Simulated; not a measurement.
## LiVSe₂: single-point calculation (part 1 of 2)

System: LiVSe₂ (P-3m1, 4 atoms in the cell).
Method: DFT, PBE+U, PAW with the program's default frozen-core files, scalar-relativistic, Ueff = 4 eV on V d, spin-polarised.

The structure derives from a Materials Project entry. It belongs to a series of runs on one base structure; here: U = 4 eV on V d, PAW files. Figures and captions count atoms from 1; the log counts them from 0 in places.

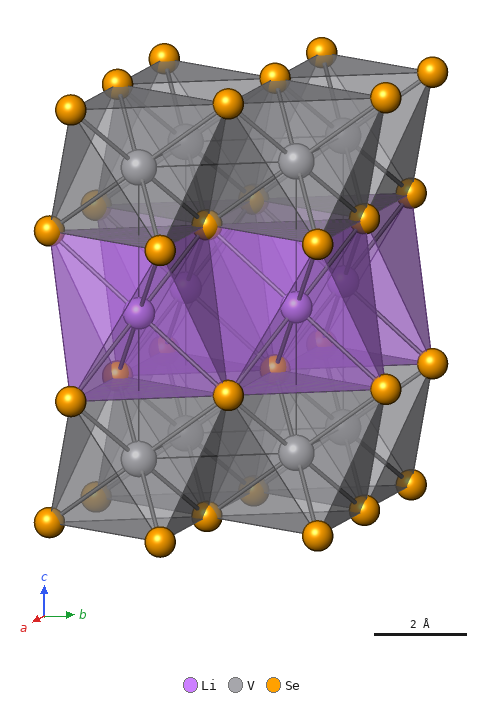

Figure 1. The input geometry (polyhedral view of the cell of the calculation, seen slightly off an axis; polyhedra are completed across the faces of the cell). An atom can appear more than once, as a periodic image.

Input file
```yaml
crystal:
  lattice:
    - [3.5342255681, 0.0, 0.0]
    - [-1.767112784, 3.0607291247, 0.0]
    - [0.0, 0.0, 6.459159]
  atoms:
    - { symbol: Li, position: [0.0, 0.0, 0.5] }
    - { symbol: V, position: [0.0, 0.0, 0.0], spin: 2.0 }
    - { symbol: Se, position: [0.3333333333, 0.6666666667, 0.233269] }
    - { symbol: Se, position: [0.6666666667, 0.3333333333, 0.766731] }
magnetization:
  spin_polarized: true
kpoints:
  mp_grid: { grid: [9, 9, 5] }
scf:
  occupations: { method: fermi_dirac, width: 0.05 }
hamiltonian:
  xc: pbe
  pseudopotentials: { kind: paw }
  hubbard: { sites: [{ species: V, l: d, u_eff: 4 }] }
output:
  forces: true
  stress: true
  eigenvalues: true
  hubbard: { sites: [{ species: V, l: d }] }
  populations: true
  dos: { projected: true, de: 0.1, e_range: [-10, 8] }
```

Run on 2 threads of Arm Neoverse V1, 24 GiB of memory available, shared host.

Launched with:
```bash
dft run input.yaml --threads 2 --pin off --max-ram 6144MiB --backend cpu --events-out ev --progress --plain --runs-dir out
```

The program's output
```
Li: projections on atomic orbitals take those of the free atom 1s2 2s1, of charge +0.00 (hamiltonian.pseudopotentials.projection_atoms); the dataset's partial waves leave at most 8.9e-11 of an orbital's norm unspanned inside its sphere
V: projections on atomic orbitals take those of the free atom [Ne] 3s2 3p6 3d3 4s2, of charge +0.00 (hamiltonian.pseudopotentials.projection_atoms); the dataset's partial waves leave at most 5.8e-7 of an orbital's norm unspanned inside its sphere
Se: projections on atomic orbitals take those of the free atom [Ar] 3d10 4s2 4p4, of charge +0.00 (hamiltonian.pseudopotentials.projection_atoms); the dataset's partial waves leave at most 2.3e-6 of an orbital's norm unspanned inside its sphere
Engine: dft, aarch64-unknown-linux-gnu
Pseudopotentials: kind: paw
Pseudopotential: Li, paw, valence charge 3, recommended cutoff 420 eV (normal), Li.paw
Pseudopotential: V, paw, valence charge 13, recommended cutoff 420 eV (normal), V.paw
Pseudopotential: Se, paw, valence charge 16, recommended cutoff 420 eV (normal), Se.paw
Functional definition: PBE
  parameter kappa = 0.804
  parameter beta = 0.06672455060314922
  exchange = pbe_x(kappa = kappa, mu = beta*pi^2/3)
  correlation = pbe_c(beta = beta)
Crystal: 4 atoms, lattice volume = 69.871 Å³
Basis set: ecut = 420 eV, 1335 PW (Γ), exchange–correlation on 48×48×90 points (8 copies of the dense FFT grid, shifted against one another)
Bands: 30, of which v1, the nominal top of the filled ones, is band 24 counted from 1 (23 counted from 0)
Symmetry: 12 space group operations
Space group: P-3m1 (ITA 164), of the structure as read, at distance tolerance 4.1e-5 Å
Magnetic group: BNS 164.85 (UNI 1315), of the structure as read, at distance tolerance 4.1e-5 Å
k-points: 50 of 405
Non-local potential: Li, projectors of the file, l = 0: 3, l = 1: 2, l = 2: 1
Non-local potential: V, projectors of the file, l = 0: 3, l = 1: 2, l = 2: 3, l = 3: 1
Non-local potential: Se, projectors of the file, l = 0: 2, l = 1: 2, l = 2: 3, l = 3: 1
PAW form: soft (Blöchl's): semilocal exchange-correlation on the pseudo side does not see the compensation charge
PAW one-centre angular grid: Li, 110 points (default); XC on 64 Gauss nodes
PAW one-centre angular grid: V, 590 points (default); XC on 64 Gauss nodes
PAW one-centre angular grid: Se, 590 points (default); XC on 64 Gauss nodes
Initial density: superposition of atomic densities (chi_scale 0.1, normalization cell, long waves kept (reshape's long-wave potential 0.02 eV rms))
Starting moments: Σ|m| = 2 μB on 1 of 4 sites
Initial wavefunctions: pseudopotential atomic-orbital guess
Functional: x = pbe(κ = 0.804, μ = 0.2195149727645171), c = pbe(β = 0.06672455060314922)
SCF iter   1: F=—  HF=-14055.982636 eV  |F-HF|=—  |Δ(HF+E_count)|=         —  Δρ=8.88e-2 (↑8.88e-2 ↓2.65e-2)  dr2=1.27e1  dr2_m=8.48e-1  M=2.373 μB ∫|m|=3.531 μB  β_m=1.00  ethr=3.10e-3  ⟨swp⟩=5.4  Hψ=10520  notcnv=0
preconditioner: auto → Kerker (q_TF=auto, 2.563 Å⁻¹)  [metal: Δε(μ)=0.024 eV  Ē_g=8.026 eV  σ=0.050 eV  W_gap=0.12  n_scr=22 (ndim 8)  ℏωp=18.8 eV  f_vac=0.000  D(μ)=2.24/eV (n_scr^D=22)]
spin=Collinear: Kerker preconditioning applied to the charge; magnetization (m = ρ↑ − ρ↓) channel mixes plain (no charge-response kernel on spin).
SCF iter   2: F=—  HF=-14055.309805 eV  |F-HF|=—  |Δ(HF+E_count)|=   6.73e-1  Δρ=1.69e-2 (↑1.47e-2 ↓1.69e-2)  dr2=5.64e-1  dr2_m=6.98e-2  M=2.054 μB ∫|m|=3.362 μB  β_m=0.30  ethr=3.10e-3  ⟨swp⟩=2.9  Hψ=5973  notcnv=0  defer=89
SCF iter   3: F=—  HF=-14055.484668 eV  |F-HF|=—  |Δ(HF+E_count)|=   1.75e-1  Δρ=1.26e-2 (↑1.26e-2 ↓1.18e-2)  dr2=2.56e-1  dr2_m=4.81e-2  M=2.055 μB ∫|m|=3.328 μB  β_m=0.30  ethr=1.18e-3  ⟨swp⟩=2.0  Hψ=3418  notcnv=0  defer=89
SCF iter   4: F=—  HF=-14055.628944 eV  |F-HF|=—  |Δ(HF+E_count)|=   1.44e-1  Δρ=1.90e-2 (↑1.90e-2 ↓6.25e-3)  dr2=2.83e-1  dr2_m=8.37e-2  M=2.003 μB ∫|m|=3.114 μB  β_m=0.30  ethr=5.34e-4  ⟨swp⟩=2.7  Hψ=4945  notcnv=0  defer=89
SCF iter   5: F=—  HF=-14055.671174 eV  |F-HF|=—  |Δ(HF+E_count)|=   4.22e-2  Δρ=4.91e-3 (↑4.91e-3 ↓4.85e-3)  dr2=8.18e-3  dr2_m=1.32e-2  M=2.058 μB ∫|m|=3.241 μB  β_m=1.00  ethr=5.34e-4  ⟨swp⟩=2.1  Hψ=3768  notcnv=0  defer=89
SCF iter   6: F=—  HF=-14055.729046 eV  |F-HF|=—  |Δ(HF+E_count)|=   5.79e-2  Δρ=2.64e-3 (↑2.64e-3 ↓1.25e-3)  dr2=9.24e-3  dr2_m=8.71e-4  M=2.095 μB ∫|m|=3.278 μB  β_m=1.00  ethr=1.70e-5  ⟨swp⟩=2.0  Hψ=5899  notcnv=0  defer=89
SCF iter   7: F=—  HF=-14055.763283 eV  |F-HF|=—  |Δ(HF+E_count)|=   3.42e-2  Δρ=2.38e-3 (↑2.38e-3 ↓1.29e-3)  dr2=1.24e-2  dr2_m=4.26e-4  M=2.122 μB ∫|m|=3.281 μB  β_m=1.00  ethr=1.70e-5  ⟨swp⟩=2.0  Hψ=4644  notcnv=0  defer=89
SCF iter   8: F=—  HF=-14055.783020 eV  |F-HF|=—  |Δ(HF+E_count)|=   1.97e-2  Δρ=1.28e-3 (↑1.28e-3 ↓4.06e-4)  dr2=3.95e-4  dr2_m=3.69e-4  M=2.121 μB ∫|m|=3.247 μB  β_m=0.30  ethr=1.70e-5  ⟨swp⟩=3.0  Hψ=5692  notcnv=0  defer=88
SCF iter   9: F=—  HF=-14055.797748 eV  |F-HF|=—  |Δ(HF+E_count)|=   1.47e-2  Δρ=1.19e-3 (↑1.19e-3 ↓5.80e-4)  dr2=1.14e-3  dr2_m=2.53e-4  M=2.141 μB ∫|m|=3.248 μB  β_m=1.00  ethr=8.24e-7  ⟨swp⟩=2.0  Hψ=5509  notcnv=0  defer=88
SCF iter  10: F=—  HF=-14055.807702 eV  |F-HF|=—  |Δ(HF+E_count)|=   9.95e-3  Δρ=5.41e-4 (↑5.41e-4 ↓3.68e-4)  dr2=1.55e-4  dr2_m=7.65e-5  M=2.150 μB ∫|m|=3.231 μB  β_m=0.30  ethr=8.24e-7  ⟨swp⟩=2.0  Hψ=5452  notcnv=0  defer=88
SCF iter  11: F=—  HF=-14055.814628 eV  |F-HF|=—  |Δ(HF+E_count)|=   6.93e-3  Δρ=1.05e-3 (↑1.05e-3 ↓4.94e-4)  dr2=1.12e-3  dr2_m=1.57e-4  M=2.161 μB ∫|m|=3.230 μB  β_m=1.00  ethr=3.23e-7  ⟨swp⟩=2.2  Hψ=5381  notcnv=0  defer=88
SCF iter  12: F=—  HF=-14055.819044 eV  |F-HF|=—  |Δ(HF+E_count)|=   4.42e-3  Δρ=4.69e-4 (↑4.69e-4 ↓4.18e-4)  dr2=3.86e-4  dr2_m=3.73e-5  M=2.166 μB ∫|m|=3.217 μB  β_m=0.30  ethr=3.23e-7  ⟨swp⟩=2.0  Hψ=5316  notcnv=0  defer=88
SCF iter  13: F=—  HF=-14055.822249 eV  |F-HF|=—  |Δ(HF+E_count)|=   3.20e-3  Δρ=9.01e-4 (↑9.01e-4 ↓4.44e-4)  dr2=8.53e-4  dr2_m=7.85e-5  M=2.171 μB ∫|m|=3.215 μB  β_m=1.00  ethr=3.23e-7  ⟨swp⟩=1.8  Hψ=3444  notcnv=0  defer=88
SCF iter  14: F=—  HF=-14055.824287 eV  |F-HF|=—  |Δ(HF+E_count)|=   2.04e-3  Δρ=6.09e-4 (↑6.09e-4 ↓3.88e-4)  dr2=5.51e-4  dr2_m=2.40e-5  M=2.175 μB ∫|m|=3.208 μB  β_m=0.30  ethr=3.23e-7  ⟨swp⟩=2.0  Hψ=4412  notcnv=0  defer=88
Mixer restart at iter 14: flushing history
spin-set hold released at iteration 14 (settled: charge residual and site-moment steps within their bounds): the magnetisation degrees of freedom join the quasi-Newton model from the next iteration; the mixer history was flushed
SCF iter  15: F=—  HF=-14055.825632 eV  |F-HF|=—  |Δ(HF+E_count)|=   1.34e-3  Δρ=5.19e-4 (↑5.19e-4 ↓2.60e-4)  dr2=9.28e-5  dr2_m=4.16e-5  M=2.175 μB ∫|m|=3.201 μB  β_m=0.65  ethr=3.23e-7  ⟨swp⟩=2.0  Hψ=3794  notcnv=0  defer=88
SCF iter  16: F=—  HF=-14055.828127 eV  |F-HF|=—  |Δ(HF+E_count)|=   2.50e-3  Δρ=6.10e-4 (↑6.10e-4 ↓1.98e-4)  dr2=2.53e-4  dr2_m=5.00e-5  M=2.182 μB ∫|m|=3.192 μB  β_m=0.71  ethr=1.93e-7  ⟨swp⟩=2.2  Hψ=5248  notcnv=0  defer=88
SCF iter  17: F=—  HF=-14055.828596 eV  |F-HF|=—  |Δ(HF+E_count)|=   4.69e-4  Δρ=2.70e-4 (↑2.70e-4 ↓4.32e-5)  dr2=7.06e-5  dr2_m=1.36e-5  M=2.183 μB ∫|m|=3.178 μB  β_m=0.86  ethr=1.93e-7  ⟨swp⟩=2.0  Hψ=5411  notcnv=0  defer=88
SCF iter  18: F=—  HF=-14055.828630 eV  |F-HF|=—  |Δ(HF+E_count)|=   3.31e-5  Δρ=6.92e-5 (↑6.92e-5 ↓2.50e-5)  dr2=3.38e-6  dr2_m=9.41e-7  M=2.183 μB ∫|m|=3.176 μB  β_m=0.93  ethr=1.47e-7  ⟨swp⟩=2.2  Hψ=4775  notcnv=0  defer=90
SCF iter  19: F=—  HF=-14055.828638 eV  |F-HF|=—  |Δ(HF+E_count)|=   8.51e-6  Δρ=4.36e-5 (↑4.36e-5 ↓1.01e-5)  dr2=1.69e-6  dr2_m=2.74e-7  M=2.183 μB ∫|m|=3.175 μB  β_m=0.95  ethr=7.03e-9  ⟨swp⟩=2.0  Hψ=5355  notcnv=0  defer=89
SCF iter  20: F=—  HF=-14055.828640 eV  |F-HF|=—  |Δ(HF+E_count)|=   2.35e-6  Δρ=4.69e-5 (↑4.69e-5 ↓8.27e-6)  dr2=1.65e-6  dr2_m=2.93e-7  M=2.183 μB ∫|m|=3.175 μB  β_m=0.98  ethr=3.51e-9  ⟨swp⟩=2.0  Hψ=5209  notcnv=0  defer=89
SCF iter  21: F=—  HF=-14055.828645 eV  |F-HF|=—  |Δ(HF+E_count)|=   4.76e-6  Δρ=3.58e-5 (↑3.58e-5 ↓3.87e-6)  dr2=4.67e-7  dr2_m=2.01e-7  M=2.183 μB ∫|m|=3.174 μB  β_m=0.99  ethr=3.45e-9  ⟨swp⟩=2.0  Hψ=5308  notcnv=0  defer=89
SCF iter  22: F=—  HF=-14055.828652 eV  |F-HF|=—  |Δ(HF+E_count)|=   6.82e-6  Δρ=2.67e-5 (↑2.67e-5 ↓1.01e-5)  dr2=2.00e-7  dr2_m=1.34e-7  M=2.183 μB ∫|m|=3.174 μB  β_m=0.50  ethr=9.72e-10  ⟨swp⟩=2.2  Hψ=5358  notcnv=0  defer=89
SCF iter  23: F=—  HF=-14055.828658 eV  |F-HF|=—  |Δ(HF+E_count)|=   5.58e-6  Δρ=3.50e-5 (↑3.50e-5 ↓6.01e-6)  dr2=6.18e-7  dr2_m=2.42e-7  M=2.183 μB ∫|m|=3.172 μB  β_m=0.20  ethr=2.08e-10  ⟨swp⟩=7.5  Hψ=13700  notcnv=0
SCF iter  24: F=—  HF=-14055.828663 eV  |F-HF|=—  |Δ(HF+E_count)|=   5.61e-6  Δρ=2.45e-5 (↑2.45e-5 ↓9.86e-6)  dr2=1.04e-7  dr2_m=1.41e-7  M=2.183 μB ∫|m|=3.171 μB  β_m=0.27  ethr=4.17e-10  ⟨swp⟩=2.7  Hψ=5542  notcnv=0
SCF iter  25: F=—  HF=-14055.828676 eV  |F-HF|=—  |Δ(HF+E_count)|=   1.33e-5  Δρ=2.73e-5 (↑2.73e-5 ↓1.22e-5)  dr2=1.55e-7  dr2_m=1.99e-7  M=2.182 μB ∫|m|=3.168 μB  β_m=0.99  ethr=2.08e-10  ⟨swp⟩=7.0  Hψ=14648  notcnv=0
SCF iter  26: F=—  HF=-14055.828675 eV  |F-HF|=—  |Δ(HF+E_count)|=   1.35e-6  Δρ=3.76e-5 (↑3.76e-5 ↓4.02e-6)  dr2=9.80e-7  dr2_m=2.54e-7  M=2.182 μB ∫|m|=3.168 μB  β_m=0.19  ethr=2.16e-10  ⟨swp⟩=2.0  Hψ=5383  notcnv=0
SCF iter  27: F=—  HF=-14055.828688 eV  |F-HF|=—  |Δ(HF+E_count)|=   1.31e-5  Δρ=5.95e-5 (↑5.95e-5 ↓9.91e-6)  dr2=2.06e-6  dr2_m=6.88e-7  M=2.182 μB ∫|m|=3.165 μB  β_m=0.24  ethr=2.16e-10  ⟨swp⟩=3.0  Hψ=7739  notcnv=0  recentre
SCF iter  28: F=—  HF=-14055.828690 eV  |F-HF|=—  |Δ(HF+E_count)|=   1.66e-6  Δρ=6.12e-5 (↑6.12e-5 ↓3.74e-6)  dr2=3.41e-6  dr2_m=6.04e-7  M=2.182 μB ∫|m|=3.165 μB  β_m=0.38  ethr=2.16e-10  ⟨swp⟩=2.0  Hψ=5359  notcnv=0
SCF iter  29: F=—  HF=-14055.828710 eV  |F-HF|=—  |Δ(HF+E_count)|=   2.03e-5  Δρ=9.36e-5 (↑9.36e-5 ↓5.72e-6)  dr2=8.30e-6  dr2_m=1.38e-6  M=2.181 μB ∫|m|=3.161 μB  β_m=0.16  ethr=2.16e-10  ⟨swp⟩=3.0  Hψ=7742  notcnv=0  recentre
SCF iter  30: F=—  HF=-14055.828702 eV  |F-HF|=—  |Δ(HF+E_count)|=   8.02e-6  Δρ=8.36e-5 (↑8.36e-5 ↓5.10e-6)  dr2=6.53e-6  dr2_m=1.14e-6  M=2.181 μB ∫|m|=3.163 μB  β_m=0.54  ethr=2.16e-10  ⟨swp⟩=2.7  Hψ=5564  notcnv=0
SCF iter  31: F=—  HF=-14055.828730 eV  |F-HF|=—  |Δ(HF+E_count)|=   2.76e-5  Δρ=1.27e-4 (↑1.27e-4 ↓7.91e-6)  dr2=1.58e-5  dr2_m=2.52e-6  M=2.181 μB ∫|m|=3.159 μB  β_m=0.18  ethr=2.16e-10  ⟨swp⟩=3.0  Hψ=7743  notcnv=0  recentre
SCF iter  32: F=—  HF=-14055.828685 eV  |F-HF|=—  |Δ(HF+E_count)|=   4.49e-5  Δρ=5.72e-5 (↑5.72e-5 ↓3.34e-6)  dr2=3.18e-6  dr2_m=5.20e-7  M=2.182 μB ∫|m|=3.166 μB  β_m=0.25  ethr=2.16e-10  ⟨swp⟩=3.4  Hψ=7850  notcnv=0
SCF iter  33: F=—  HF=-14055.828669 eV  |F-HF|=—  |Δ(HF+E_count)|=   1.57e-5  Δρ=4.74e-5 (↑4.74e-5 ↓4.12e-6)  dr2=2.01e-6  dr2_m=3.96e-7  M=2.182 μB ∫|m|=3.170 μB  β_m=0.03  ethr=2.16e-10  ⟨swp⟩=3.0  Hψ=7794  notcnv=0
SCF iter  34: F=—  HF=-14055.828676 eV  |F-HF|=—  |Δ(HF+E_count)|=   7.13e-6  Δρ=4.90e-5 (↑4.90e-5 ↓5.09e-6)  dr2=2.48e-6  dr2_m=3.35e-7  M=2.182 μB ∫|m|=3.168 μB  β_m=0.12  ethr=2.16e-10  ⟨swp⟩=3.0  Hψ=6844  notcnv=0
SCF iter  35: F=—  HF=-14055.828720 eV  |F-HF|=—  |Δ(HF+E_count)|=   4.42e-5  Δρ=1.11e-4 (↑1.11e-4 ↓6.45e-6)  dr2=1.26e-5  dr2_m=1.89e-6  M=2.181 μB ∫|m|=3.160 μB  β_m=0.33  ethr=2.16e-10  ⟨swp⟩=3.5  Hψ=7900  notcnv=0  recentre
SCF iter  36: F=—  HF=-14055.828701 eV  |F-HF|=—  |Δ(HF+E_count)|=   1.95e-5  Δρ=7.71e-5 (↑7.71e-5 ↓4.54e-6)  dr2=5.44e-6  dr2_m=9.66e-7  M=2.182 μB ∫|m|=3.163 μB  β_m=0.23  ethr=2.16e-10  ⟨swp⟩=3.0  Hψ=6967  notcnv=0
SCF iter  37: F=—  HF=-14055.828697 eV  |F-HF|=—  |Δ(HF+E_count)|=   3.84e-6  Δρ=7.61e-5 (↑7.61e-5 ↓4.41e-6)  dr2=5.40e-6  dr2_m=9.54e-7  M=2.182 μB ∫|m|=3.163 μB  β_m=0.05  ethr=2.16e-10  ⟨swp⟩=2.1  Hψ=5364  notcnv=0
SCF iter  38: F=—  HF=-14055.828686 eV  |F-HF|=—  |Δ(HF+E_count)|=   1.09e-5  Δρ=5.54e-5 (↑5.54e-5 ↓3.66e-6)  dr2=2.66e-6  dr2_m=5.11e-7  M=2.182 μB ∫|m|=3.165 μB  β_m=0.09  ethr=2.16e-10  ⟨swp⟩=3.0  Hψ=6824  notcnv=0
SCF iter  39: F=—  HF=-14055.828709 eV  |F-HF|=—  |Δ(HF+E_count)|=   2.26e-5  Δρ=9.55e-5 (↑9.55e-5 ↓7.69e-6)  dr2=7.82e-6  dr2_m=1.54e-6  M=2.181 μB ∫|m|=3.161 μB  β_m=0.05  ethr=2.16e-10  ⟨swp⟩=3.0  Hψ=7765  notcnv=0  recentre
SCF iter  40: F=—  HF=-14055.828673 eV  |F-HF|=—  |Δ(HF+E_count)|=   3.61e-5  Δρ=3.97e-5 (↑3.97e-5 ↓3.22e-6)  dr2=1.32e-6  dr2_m=2.64e-7  M=2.182 μB ∫|m|=3.169 μB  β_m=0.04  ethr=2.16e-10  ⟨swp⟩=3.5  Hψ=7866  notcnv=0
SCF iter  41: F=—  HF=-14055.828669 eV  |F-HF|=—  |Δ(HF+E_count)|=   3.67e-6  Δρ=3.83e-5 (↑3.83e-5 ↓3.16e-6)  dr2=1.12e-6  dr2_m=2.50e-7  M=2.183 μB ∫|m|=3.170 μB  β_m=0.02  ethr=2.16e-10  ⟨swp⟩=2.5  Hψ=5528  notcnv=0
SCF iter  42: F=—  HF=-14055.828677 eV  |F-HF|=—  |Δ(HF+E_count)|=   8.07e-6  Δρ=5.39e-5 (↑5.39e-5 ↓7.61e-6)  dr2=2.38e-6  dr2_m=5.69e-7  M=2.182 μB ∫|m|=3.168 μB  β_m=0.00  ethr=2.16e-10  ⟨swp⟩=3.0  Hψ=6824  notcnv=0
SCF iter  43: F=—  HF=-14055.828681 eV  |F-HF|=—  |Δ(HF+E_count)|=   3.54e-6  Δρ=4.51e-5 (↑4.51e-5 ↓6.35e-6)  dr2=2.25e-6  dr2_m=2.94e-7  M=2.182 μB ∫|m|=3.167 μB  β_m=0.03  ethr=2.16e-10  ⟨swp⟩=2.8  Hψ=5495  notcnv=0
SCF iter  44: F=—  HF=-14055.828671 eV  |F-HF|=—  |Δ(HF+E_count)|=   9.69e-6  Δρ=4.80e-5 (↑4.80e-5 ↓7.44e-6)  dr2=2.67e-6  dr2_m=2.89e-7  M=2.182 μB ∫|m|=3.169 μB  β_m=0.00  ethr=2.16e-10  ⟨swp⟩=3.0  Hψ=7097  notcnv=0
SCF iter  45: F=—  HF=-14055.828676 eV  |F-HF|=—  |Δ(HF+E_count)|=   4.71e-6  Δρ=4.16e-5 (↑4.16e-5 ↓3.54e-6)  dr2=1.50e-6  dr2_m=2.92e-7  M=2.182 μB ∫|m|=3.168 μB  β_m=0.07  ethr=2.16e-10  ⟨swp⟩=3.0  Hψ=6170  notcnv=0
SCF iter  46: F=—  HF=-14055.828711 eV  |F-HF|=—  |Δ(HF+E_count)|=   3.53e-5  Δρ=8.71e-5 (↑8.71e-5 ↓5.31e-6)  dr2=8.35e-6  dr2_m=1.13e-6  M=2.181 μB ∫|m|=3.161 μB  β_m=0.23  ethr=2.16e-10  ⟨swp⟩=3.4  Hψ=7827  notcnv=0  recentre
SCF iter  47: F=—  HF=-14055.828651 eV  |F-HF|=—  |Δ(HF+E_count)|=   6.02e-5  Δρ=5.18e-5 (↑5.18e-5 ↓5.91e-6)  dr2=2.08e-6  dr2_m=4.67e-7  M=2.183 μB ∫|m|=3.173 μB  β_m=0.03  ethr=2.16e-10  ⟨swp⟩=4.0  Hψ=9070  notcnv=0
SCF iter  48: F=—  HF=-14055.828666 eV  |F-HF|=—  |Δ(HF+E_count)|=   1.56e-5  Δρ=3.84e-5 (↑3.84e-5 ↓3.96e-6)  dr2=1.03e-6  dr2_m=2.53e-7  M=2.183 μB ∫|m|=3.170 μB  β_m=0.04  ethr=2.16e-10  ⟨swp⟩=3.0  Hψ=7925  notcnv=0
SCF iter  49: F=—  HF=-14055.828714 eV  |F-HF|=—  |Δ(HF+E_count)|=   4.76e-5  Δρ=9.70e-5 (↑9.70e-5 ↓6.01e-6)  dr2=8.80e-6  dr2_m=1.51e-6  M=2.181 μB ∫|m|=3.161 μB  β_m=0.01  ethr=2.16e-10  ⟨swp⟩=3.8  Hψ=8320  notcnv=0  recentre
```

Cost: the run behind this (4 atoms in its input) took 2.3 min on 2 threads of Arm Neoverse V1. The machine was shared, so the time is rough. The program was a development build.
